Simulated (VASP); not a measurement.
**Geometry relaxation of VO$_{2}$ (part 1 of 5)**

The run: geometry relaxation of VO$_{2}$ (P4₂/mnm, 12 atoms in the cell). Method and program: Kohn-Sham DFT of a periodic cell, PBE, VASP PAW PBE potentials, recommended, spin-polarised (VASP 6.6.1).

The structure derives from an entry of the Crystallography Open Database.

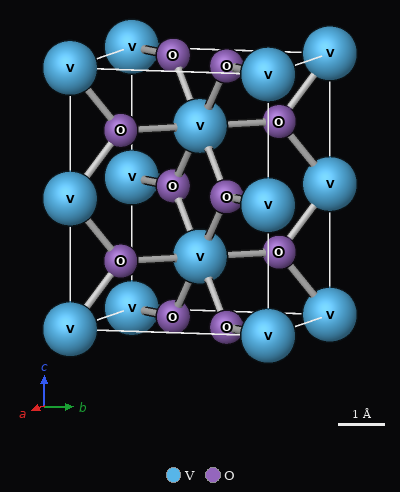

Figure 1. The starting structure (ball-and-stick view of the cell of the calculation, seen slightly off an axis). Near neighbours in the crystal (not all of them lie inside the picture): V has 6 O at 1.90 to 1.95 Å; O has 3 V at 1.90 to 1.95 Å.

INCAR:
```
ALGO = Normal ; AMIX = 0.2
AMIX_MAG = 0.8 ; BMIX = 1E-4
BMIX_MAG = 1E-4 ; EDIFF = 1E-6
EDIFFG = -0.01 ; ENCUT = 600
GGA = PE ; IBRION = 2
ISIF = 3 ; ISMEAR = 1
ISPIN = 2 ; KPAR = 4
LASPH = T ; LCHARG = F
LMAXMIX = 4 ; LORBIT = 11
LREAL = F ; LWAVE = F
MAGMOM = 1 1 -1 -1 0 0 0 0 0 0 0 0 ; NELM = 150
NSW = 90 ; PREC = Accurate
SIGMA = 0.1
```

KPOINTS:
```
k-points
0
Gamma
  8 8 8
```

POSCAR:
```
VO2
1.0
    4.5300000000      0.0000000000      0.0000000000
    0.0000000000      4.5300000000      0.0000000000
    0.0000000000      0.0000000000      5.7380000000
V O
4 8
Direct
    0.0000000000      0.0000000000      0.0000000000
    0.5000000000      0.5000000000      0.2500000000
    0.0000000000      0.0000000000      0.5000000000
    0.5000000000      0.5000000000      0.7500000000
    0.3050000000      0.3050000000      0.0000000000
    0.1950000000      0.8050000000      0.2500000000
    0.6950000000      0.6950000000      0.0000000000
    0.8050000000      0.1950000000      0.2500000000
    0.3050000000      0.3050000000      0.5000000000
    0.1950000000      0.8050000000      0.7500000000
    0.6950000000      0.6950000000      0.5000000000
    0.8050000000      0.1950000000      0.7500000000
```

Hardware: 4 threads of Intel Xeon (Granite Rapids), 64 GiB of memory available, shared host.

Launch command:
```bash
cat potpaw_PBE.64/V_sv/POTCAR potpaw_PBE.64/O/POTCAR > POTCAR
mpirun -np 4 vasp_std > vasp.out
```

OSZICAR:
```
N       E                     dE             d eps       ncg     rms          rms(c)
DAV:   1     0.155619229830E+04    0.15562E+04   -0.61254E+04 18032   0.204E+03
DAV:   2     0.931720459643E+02   -0.14630E+04   -0.14121E+04 18360   0.605E+02
DAV:   3    -0.127782781523E+03   -0.22095E+03   -0.21663E+03 22248   0.207E+02
DAV:   4    -0.136781176408E+03   -0.89984E+01   -0.87634E+01 21504   0.429E+01
DAV:   5    -0.137029977376E+03   -0.24880E+00   -0.23769E+00 20760   0.615E+00    0.695E+01
DAV:   6    -0.105084265076E+03    0.31946E+02   -0.81162E+01 20108   0.527E+01    0.370E+01
DAV:   7    -0.104706732078E+03    0.37753E+00   -0.29586E+01 21960   0.270E+01    0.176E+01
DAV:   8    -0.108836650792E+03   -0.41299E+01   -0.58955E+01 22084   0.473E+01    0.303E+01
DAV:   9    -0.103965022575E+03    0.48716E+01   -0.10474E+01 20128   0.190E+01    0.713E+00
DAV:  10    -0.103455357033E+03    0.50967E+00   -0.23225E+00 22228   0.779E+00    0.134E+00
DAV:  11    -0.103456832552E+03   -0.14755E-02   -0.77217E-02 21308   0.145E+00    0.110E+00
DAV:  12    -0.103489590876E+03   -0.32758E-01   -0.24026E-01 21580   0.286E+00    0.189E+00
DAV:  13    -0.103455755682E+03    0.33835E-01   -0.12595E-01 21180   0.212E+00    0.275E-01
DAV:  14    -0.103456077613E+03   -0.32193E-03   -0.35649E-03 18552   0.286E-01    0.146E-01
DAV:  15    -0.103456189215E+03   -0.11160E-03   -0.17105E-04 21684   0.683E-02    0.135E-01
DAV:  16    -0.103456127037E+03    0.62179E-04   -0.16766E-04 22896   0.775E-02    0.870E-02
DAV:  17    -0.103456162053E+03   -0.35016E-04   -0.55341E-05 22084   0.384E-02    0.916E-02
DAV:  18    -0.103456108938E+03    0.53114E-04   -0.84022E-05 21644   0.510E-02    0.455E-02
DAV:  19    -0.103456093467E+03    0.15471E-04   -0.46616E-05 22460   0.384E-02    0.160E-02
DAV:  20    -0.103456091740E+03    0.17270E-05   -0.16654E-05 20120   0.222E-02    0.569E-03
DAV:  21    -0.103456091815E+03   -0.74904E-07   -0.15963E-06 10332   0.880E-03
   1 F= -.10345609E+03 E0= -.10345519E+03  d E =-.103456E+03  mag=    -0.0000
       N       E                     dE             d eps       ncg     rms          rms(c)
DAV:   1    -0.104816908862E+03   -0.13608E+01   -0.72611E+01 18000   0.586E+01    0.135E+01
DAV:   2    -0.104077607380E+03    0.73930E+00   -0.47158E+00 20168   0.151E+01    0.697E+00
DAV:   3    -0.103736959872E+03    0.34065E+00   -0.65085E-01 21208   0.366E+00    0.529E+00
DAV:   4    -0.103533998006E+03    0.20296E+00   -0.12527E+00 18024   0.605E+00    0.122E+00
DAV:   5    -0.103529193636E+03    0.48044E-02   -0.10266E-01 18240   0.159E+00    0.691E-01
DAV:   6    -0.103527570916E+03    0.16227E-02   -0.20001E-02 22560   0.581E-01    0.383E-01
DAV:   7    -0.103527172686E+03    0.39823E-03   -0.42735E-03 22748   0.319E-01    0.296E-01
DAV:   8    -0.103526471553E+03    0.70113E-03   -0.42588E-03 23488   0.331E-01    0.139E-01
DAV:   9    -0.103526519877E+03   -0.48325E-04   -0.51694E-04 20452   0.121E-01    0.712E-02
DAV:  10    -0.103526579683E+03   -0.59806E-04   -0.32729E-04 22552   0.676E-02    0.438E-02
DAV:  11    -0.103526599381E+03   -0.19698E-04   -0.12927E-04 21448   0.484E-02    0.235E-02
DAV:  12    -0.103526606657E+03   -0.72758E-05   -0.58702E-05 21720   0.314E-02    0.119E-02
DAV:  13    -0.103526608478E+03   -0.18216E-05   -0.91138E-06 19204   0.128E-02    0.660E-03
DAV:  14    -0.103526608926E+03   -0.44737E-06   -0.36341E-06 12432   0.840E-03
   2 F= -.10352661E+03 E0= -.10352491E+03  d E =-.705171E-01  mag=    -0.0000
       N       E                     dE             d eps       ncg     rms          rms(c)
DAV:   1    -0.103687759404E+03   -0.16115E+00   -0.80429E+00 18000   0.193E+01    0.438E+00
DAV:   2    -0.103605062253E+03    0.82697E-01   -0.37237E-01 18528   0.427E+00    0.237E+00
DAV:   3    -0.103564510163E+03    0.40552E-01   -0.64297E-02 20664   0.122E+00    0.139E+00
DAV:   4    -0.103549199357E+03    0.15311E-01   -0.73043E-02 18008   0.153E+00    0.328E-01
DAV:   5    -0.103549260952E+03   -0.61594E-04   -0.71371E-03 19536   0.441E-01    0.193E-01
DAV:   6    -0.103549112546E+03    0.14841E-03   -0.14344E-03 22488   0.143E-01    0.114E-01
DAV:   7    -0.103549087906E+03    0.24639E-04   -0.46447E-04 21584   0.958E-02    0.774E-02
DAV:   8    -0.103549056030E+03    0.31876E-04   -0.25375E-04 22112   0.719E-02    0.439E-02
DAV:   9    -0.103549060684E+03   -0.46541E-05   -0.61432E-05 20800   0.373E-02    0.165E-02
DAV:  10    -0.103549065094E+03   -0.44091E-05   -0.12381E-05 18788   0.153E-02    0.123E-02
DAV:  11    -0.103549066859E+03   -0.17652E-05   -0.13172E-05 17656   0.158E-02    0.620E-03
DAV:  12    -0.103549067484E+03   -0.62548E-06   -0.43944E-06 14984   0.941E-03
   3 F= -.10354907E+03 E0= -.10354749E+03  d E =-.929757E-01  mag=     0.0000
       N       E                     dE             d eps       ncg     rms          rms(c)
DAV:   1    -0.103746696812E+03   -0.19763E+00   -0.19536E+01 18000   0.329E+01    0.444E+00
DAV:   2    -0.103707477441E+03    0.39219E-01   -0.78918E-01 18000   0.584E+00    0.306E+00
DAV:   3    -0.103605026996E+03    0.10245E+00   -0.19483E-01 19608   0.256E+00    0.894E-01
DAV:   4    -0.103600924884E+03    0.41021E-02   -0.30387E-02 20112   0.829E-01    0.511E-01
DAV:   5    -0.103602576820E+03   -0.16519E-02   -0.12926E-02 21032   0.481E-01    0.344E-01
DAV:   6    -0.103602553300E+03    0.23520E-04   -0.36071E-03 22288   0.246E-01    0.239E-01
DAV:   7    -0.103602217913E+03    0.33539E-03   -0.31955E-03 23296   0.269E-01    0.129E-01
DAV:   8    -0.103602237015E+03   -0.19101E-04   -0.34393E-04 19928   0.115E-01    0.675E-02
DAV:   9    -0.103602286506E+03   -0.49491E-04   -0.38301E-04 20568   0.855E-02    0.393E-02
DAV:  10    -0.103602296238E+03   -0.97322E-05   -0.73104E-05 20960   0.349E-02    0.212E-02
DAV:  11    -0.103602297017E+03   -0.77916E-06   -0.19528E-05 19088   0.188E-02    0.121E-02
DAV:  12    -0.103602297460E+03   -0.44346E-06   -0.42586E-06 13676   0.101E-02
   4 F= -.10360230E+03 E0= -.10360047E+03  d E =-.532300E-01  mag=    -0.0000
       N       E                     dE             d eps       ncg     rms          rms(c)
DAV:   1    -0.103632526949E+03   -0.30230E-01   -0.31708E+00 18000   0.133E+01    0.183E+00
DAV:   2    -0.103624823626E+03    0.77033E-02   -0.12823E-01 18000   0.237E+00    0.124E+00
DAV:   3    -0.103607988523E+03    0.16835E-01   -0.30342E-02 19592   0.980E-01    0.401E-01
DAV:   4    -0.103606911581E+03    0.10769E-02   -0.61802E-03 20096   0.405E-01    0.217E-01
DAV:   5    -0.103607206034E+03   -0.29445E-03   -0.29452E-03 20616   0.260E-01    0.131E-01
DAV:   6    -0.103607192776E+03    0.13258E-04   -0.83034E-04 22424   0.126E-01    0.996E-02
DAV:   7    -0.103607158165E+03    0.34611E-04   -0.45070E-04 22008   0.106E-01    0.367E-02
DAV:   8    -0.103607161755E+03   -0.35894E-05   -0.38172E-05 21620   0.319E-02    0.244E-02
DAV:   9    -0.103607167092E+03   -0.53369E-05   -0.25868E-05 18892   0.207E-02    0.160E-02
DAV:  10    -0.103607168031E+03   -0.93932E-06   -0.71867E-06 15020   0.116E-02
   5 F= -.10360717E+03 E0= -.10360534E+03  d E =-.581005E-01  mag=     0.0000
       N       E                     dE             d eps       ncg     rms          rms(c)
DAV:   1    -0.103617919357E+03   -0.10752E-01   -0.47278E-01 18000   0.496E+00    0.922E-01
DAV:   2    -0.103613019381E+03    0.49000E-02   -0.29548E-02 18320   0.118E+00    0.539E-01
DAV:   3    -0.103610076689E+03    0.29427E-02   -0.26892E-03 21264   0.269E-01    0.362E-01
DAV:   4    -0.103608327548E+03    0.17491E-02   -0.73161E-03 19432   0.442E-01    0.138E-01
DAV:   5    -0.103608450256E+03   -0.12271E-03   -0.15520E-03 20496   0.199E-01    0.861E-02
DAV:   6    -0.103608416105E+03    0.34151E-04   -0.29332E-04 23448   0.740E-02    0.507E-02
DAV:   7    -0.103608412071E+03    0.40333E-05   -0.11166E-04 22064   0.428E-02    0.267E-02
DAV:   8    -0.103608411829E+03    0.24235E-06   -0.38850E-05 20584   0.277E-02    0.103E-02
DAV:   9    -0.103608412919E+03   -0.10905E-05   -0.58999E-06 14064   0.112E-02    0.519E-03
DAV:  10    -0.103608413025E+03   -0.10609E-06   -0.14780E-06  9068   0.619E-03
   6 F= -.10360841E+03 E0= -.10360658E+03  d E =-.124499E-02  mag=    -0.0000
       N       E                     dE             d eps       ncg     rms          rms(c)
DAV:   1    -0.103608630312E+03   -0.21739E-03   -0.10335E-02 18000   0.732E-01    0.136E-01
DAV:   2    -0.103608523310E+03    0.10700E-03   -0.64051E-04 18480   0.174E-01    0.794E-02
DAV:   3    -0.103608458846E+03    0.64464E-04   -0.59137E-05 21280   0.399E-02    0.528E-02
DAV:   4    -0.103608421267E+03    0.37579E-04   -0.15614E-04 19376   0.643E-02    0.203E-02
DAV:   5    -0.103608423374E+03   -0.21069E-05   -0.33452E-05 20444   0.289E-02    0.125E-02
DAV:   6    -0.103608422459E+03    0.91479E-06   -0.60258E-06 15204   0.108E-02
   7 F= -.10360842E+03 E0= -.10360659E+03  d E =-.125443E-02  mag=    -0.0000
       N       E                     dE             d eps       ncg     rms          rms(c)
DAV:   1    -0.103609708137E+03   -0.12848E-02   -0.10346E-01 18000   0.257E+00    0.446E-01
DAV:   2    -0.103609238947E+03    0.46919E-03   -0.58528E-03 18000   0.550E-01    0.280E-01
DAV:   3    -0.103608680726E+03    0.55822E-03   -0.88660E-04 19760   0.152E-01    0.148E-01
DAV:   4    -0.103608534367E+03    0.14636E-03   -0.80024E-04 18080   0.162E-01    0.394E-02
DAV:   5    -0.103608535523E+03   -0.11564E-05   -0.83656E-05 19560   0.518E-02    0.270E-02
DAV:   6    -0.103608535433E+03    0.89585E-07   -0.38990E-05 22616   0.254E-02    0.157E-02
DAV:   7    -0.103608535824E+03   -0.39036E-06   -0.92949E-06 18648   0.151E-02
   8 F= -.10360854E+03 E0= -.10360669E+03  d E =-.113365E-03  mag=    -0.0000
       N       E                     dE             d eps       ncg     rms          rms(c)
DAV:   1    -0.103608624258E+03   -0.88824E-04   -0.61556E-03 18000   0.626E-01    0.110E-01
DAV:   2    -0.103608596474E+03    0.27784E-04   -0.34507E-04 18000   0.134E-01    0.693E-02
DAV:   3    -0.103608563495E+03    0.32979E-04   -0.53186E-05 19744   0.372E-02    0.367E-02
DAV:   4    -0.103608554849E+03    0.86456E-05   -0.47474E-05 18080   0.395E-02    0.955E-03
DAV:   5    -0.103608554312E+03    0.53717E-06   -0.50099E-06 16212   0.128E-02
   9 F= -.10360855E+03 E0= -.10360671E+03  d E =-.131853E-03  mag=    -0.0000
       N       E                     dE             d eps       ncg     rms          rms(c)
DAV:   1    -0.103608557060E+03   -0.22110E-05   -0.30407E-04 18000   0.141E-01    0.238E-02
DAV:   2    -0.103608555768E+03    0.12919E-05   -0.17487E-05 18032   0.298E-02    0.150E-02
DAV:   3    -0.103608554146E+03    0.16228E-05   -0.24191E-06 11216   0.800E-03    0.784E-03
DAV:   4    -0.103608553535E+03    0.61077E-06   -0.28083E-06 11016   0.909E-03
  10 F= -.10360855E+03 E0= -.10360671E+03  d E =-.131076E-03  mag=    -0.0000
       N       E                     dE             d eps       ncg     rms          rms(c)
DAV:   1    -0.103608554355E+03   -0.20945E-06   -0.77682E-05 18000   0.707E-02    0.121E-02
DAV:   2    -0.103608553945E+03    0.41046E-06   -0.45182E-06 15992   0.155E-02
  11 F= -.10360855E+03 E0= -.10360671E+03  d E =-.131486E-03  mag=    -0.0000
       N       E                     dE             d eps       ncg     rms          rms(c)
DAV:   1    -0.103608470002E+03    0.84353E-04   -0.25812E-02 20024   0.154E+00    0.462E-02
DAV:   2    -0.103608623587E+03   -0.15359E-03   -0.16432E-03 18000   0.242E-01    0.320E-02
DAV:   3    -0.103608617900E+03    0.56877E-05   -0.22397E-05 22336   0.269E-02    0.220E-02
DAV:   4    -0.103608611921E+03    0.59787E-05   -0.23180E-05 19432   0.310E-02    0.761E-03
DAV:   5    -0.103608612029E+03   -0.10824E-06   -0.22134E-06 10512   0.957E-03
  12 F= -.10360861E+03 E0= -.10360677E+03  d E =-.580845E-04  mag=     0.0000
```

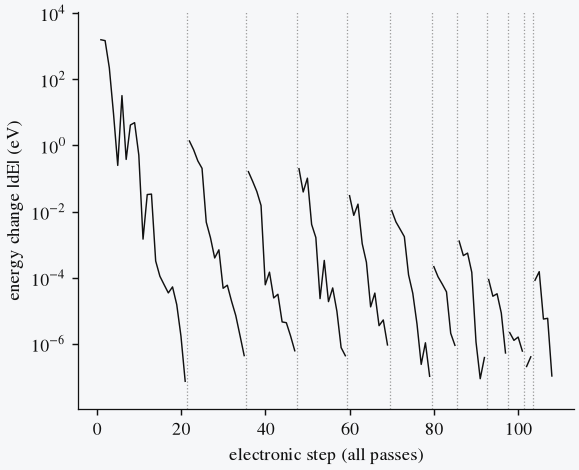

Figure 2. Convergence of the self-consistent field: energy change |dE| against the electronic step. Each stretch between dotted lines is the SCF of one geometry step of a relaxation. The 12 ionic steps take 2 to 21 electronic steps each. The density is held fixed in the first few steps, and dE rises again when its update begins.

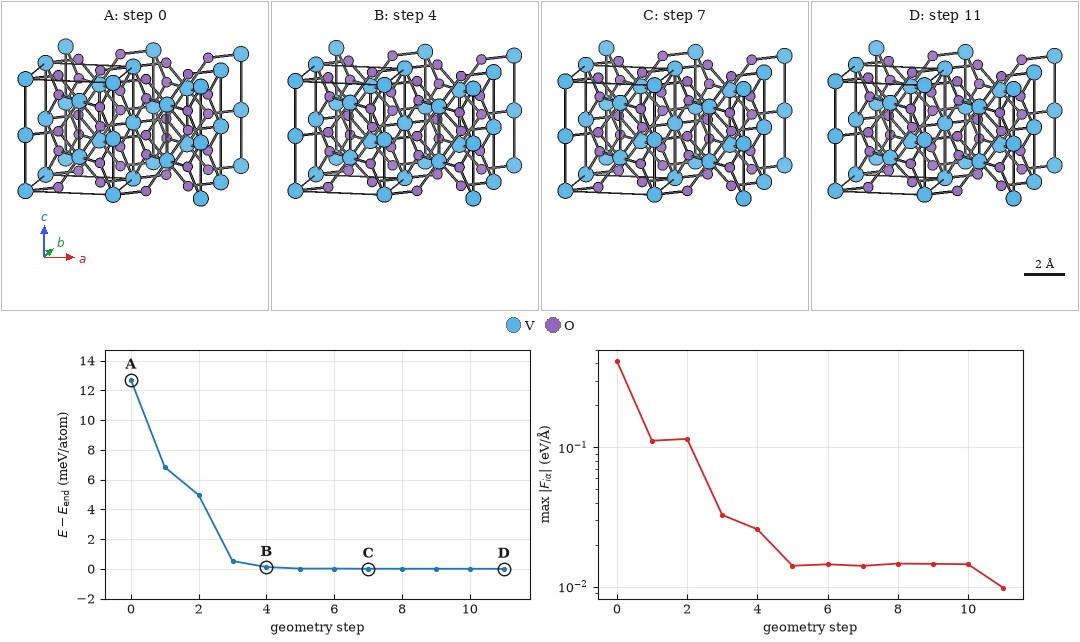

Figure 3. Frames of the relaxation (ball-and-stick view of the cell of the calculation, repeated 2 × 2 × 1, seen slightly off an axis) above the curves, on which the letters mark them (steps are counted from 0).

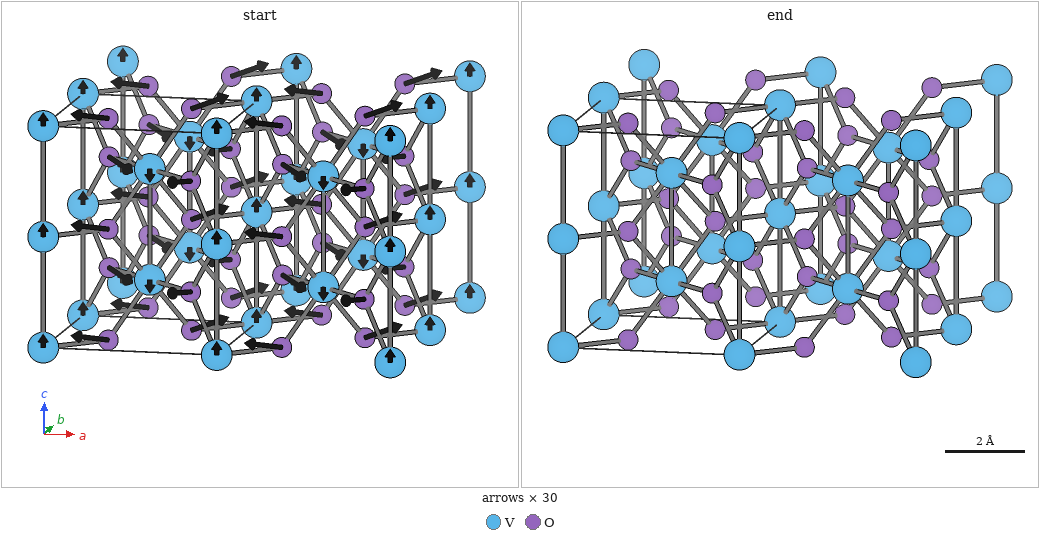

Figure 4. Before (left) and after (right) the relaxation, at one scale (ball-and-stick view of the cell of the calculation, repeated 2 × 2 × 1, seen slightly off an axis). The black arrows give the displacements (without the part carried along by the change of the cell), magnified 30 times. The energy falls by 12.7 meV per atom in 11 geometry steps. Largest force component: 0.42 eV/Å at the start, 0.0098 eV/Å at the end. The largest moves relative to the cell, 0.039 Å, are those of 8 atoms (O5, O6, O7, O8 and others). By element the largest moves are O 0.039 Å, V 0.012 Å. Cell: a = b 4.530 → 4.603 Å (+1.6 %), c 5.738 → 5.612 Å (−2.2 %). Volume +1.0 %. Distances before and after: V1–V3 2.869 → 2.806 Å, V1–O10 1.902 → 1.932 Å, V1–O5 1.954 → 1.948 Å. Among the angles that change: V1–O10–V3 97.9° → 94.0°. The space group (tolerance 0.01 Å) goes from P4_2/mnm (No. 136) to P-42_1m (No. 113). (Atoms are counted from 1 in the order of the input.)

Parts of OUTCAR:
```
AMIX = 0.2
   AMIX_MAG = 0.8
   EDIFF = 1E-6
   EDIFFG = -0.01
   ENCUT = 600
   GGA = PE
   IBRION = 2
   ISIF = 3
   ISMEAR = 1
   ISPIN = 2
   LASPH = T
   LORBIT = 11
   LREAL = F
   NELM = 150
   NSW = 90
   PREC = Accurate

 ion  position               nearest neighbor table
   1  0.000  0.000  0.000-   6 1.90   8 1.90  10 1.90  12 1.90   7 1.95   5 1.95   3 2.87   3 2.87

   2  0.500  0.500  0.250-   5 1.90   7 1.90   9 1.90  11 1.90   6 1.95   8 1.95   4 2.87   4 2.87

   3  0.000  0.000  0.500-   6 1.90   8 1.90  10 1.90  12 1.90  11 1.95   9 1.95   1 2.87   1 2.87

   4  0.500  0.500  0.750-   5 1.90   7 1.90   9 1.90  11 1.90  10 1.95  12 1.95   2 2.87   2 2.87

   5  0.305  0.305  0.000-   2 1.90   4 1.90   1 1.95
   6  0.195  0.805  0.250-   1 1.90   3 1.90   2 1.95
   7  0.695  0.695  0.000-   2 1.90   4 1.90   1 1.95
   8  0.805  0.195  0.250-   1 1.90   3 1.90   2 1.95
   9  0.305  0.305  0.500-   2 1.90   4 1.90   3 1.95
  10  0.195  0.805  0.750-   1 1.90   3 1.90   4 1.95
  11  0.695  0.695  0.500-   2 1.90   4 1.90   3 1.95
  12  0.805  0.195  0.750-   1 1.90   3 1.90   4 1.95

  LATTYP: Found a simple tetragonal cell.
 ALAT       =     4.5300000000
 C/A-ratio  =     1.2666666667

  Lattice vectors:

 A1 = (   4.5300000000,   0.0000000000,   0.0000000000)
 A2 = (   0.0000000000,   4.5300000000,   0.0000000000)
 A3 = (   0.0000000000,   0.0000000000,   5.7380000000)

Analysis of symmetry for initial positions (statically):
=====================================================================
 Subroutine PRICEL returns following result:

  LATTYP: Found a simple tetragonal cell.
 ALAT       =     4.5300000000
 C/A-ratio  =     0.6333333333

  Lattice vectors:

 A1 = (   4.5300000000,   0.0000000000,   0.0000000000)
 A2 = (   0.0000000000,   4.5300000000,   0.0000000000)
 A3 = (   0.0000000000,   0.0000000000,   2.8690000000)

   2 primitive cells build up your supercell.

 Routine SETGRP: Setting up the symmetry group for a
 simple tetragonal supercell.

 Subroutine GETGRP returns: Found 16 space group operations
 (whereof  8 operations were pure point group operations)
 out of a pool of 16 trial point group operations.

The static configuration has the point symmetry D_2h.
 The point group associated with its full space group is D_4h.

Analysis of symmetry for dynamics (positions and initial velocities):
=====================================================================
 Subroutine PRICEL returns following result:

  LATTYP: Found a simple tetragonal cell.
 ALAT       =     4.5300000000
 C/A-ratio  =     0.6333333333

  Lattice vectors:

 A1 = (   4.5300000000,   0.0000000000,   0.0000000000)
 A2 = (   0.0000000000,   4.5300000000,   0.0000000000)
 A3 = (   0.0000000000,   0.0000000000,   2.8690000000)

   2 primitive cells build up your supercell.

 Routine SETGRP: Setting up the symmetry group for a
 simple tetragonal supercell.

 Subroutine GETGRP returns: Found 16 space group operations
 (whereof  8 operations were pure point group operations)
 out of a pool of 16 trial point group operations.
```

Timing: the PBE cell relaxation behind this (12 atoms in its input) needed 16 min of wall time on 4 MPI ranks of Intel Xeon 6975P-C (Granite Rapids). The machine was shared with other jobs.
